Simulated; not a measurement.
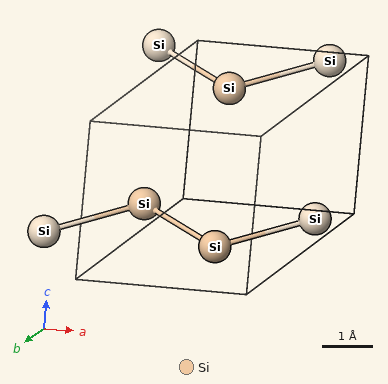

Drawn in the ball-and-stick manner and seen from a general direction. The edges of the simulation cell are marked. Atoms of adjacent cells appear where they bond to atoms in the box, in fainter colours.

Input used:
```yaml
crystal:
  lattice:
    - [-2.3713723045, 2.3713723045, 1.3292653899]
    - [2.3713723045, -2.3713723045, 1.3292653899]
    - [2.3713723045, 2.3713723045, -1.3292653899]
  atoms:
    - { symbol: Si, position: [0.16054461, 0.66054461, 0.32108922] }
    - { symbol: Si, position: [0.5, 0.5, 0.0] }
basis:
  ecutwfc: 420
kpoints:
  mp_grid: { grid: [20, 20, 20] }
hamiltonian:
  xc: pbe
scf:
  occupations: { method: gaussian, width: 0.15 }
output:
  forces: true
  stress: true
  eigenvalues: true
```
Run as:
```sh
dft run input.yaml --threads 1 --pin off --max-ram 2560MiB --backend cpu --events-out ev --progress --plain --runs-dir out
```

Electronic-structure method: DFT PBE, scalar-relativistic, plane waves, PAW. Parameters: wavefunction cutoff 420 eV, a 20×20×20 grid in reciprocal space, Gaussian smearing of 0.15 eV, no spin polarisation.

Question: What is the electronic character?

Answer: No gap: in this calculation bands cross the Fermi level.

Question: Which way would the volume go on relaxing?

Answer: The computed pressure is 24.5 GPa (compressed: it would expand). The stress isn't hydrostatic: its largest component is 31.0 GPa in size.

The structure was taken from a structure listed in the Materials Project. The cell was then strained or its atoms displaced on purpose. The program was used for an electronic-structure calculation on it.

At this level of theory the cell isn't at rest (compressed, at 24 GPa and force components up to 3.2 eV/Å), so its distances can differ from those at equilibrium, the more so the softer the solid.

Cost: the PBE single point behind this (2 atoms in its input) took 68 s on one thread of AMD EPYC (Zen 3), with a peak memory of 0.85 GiB. The host was shared with other jobs. The program was a development build.
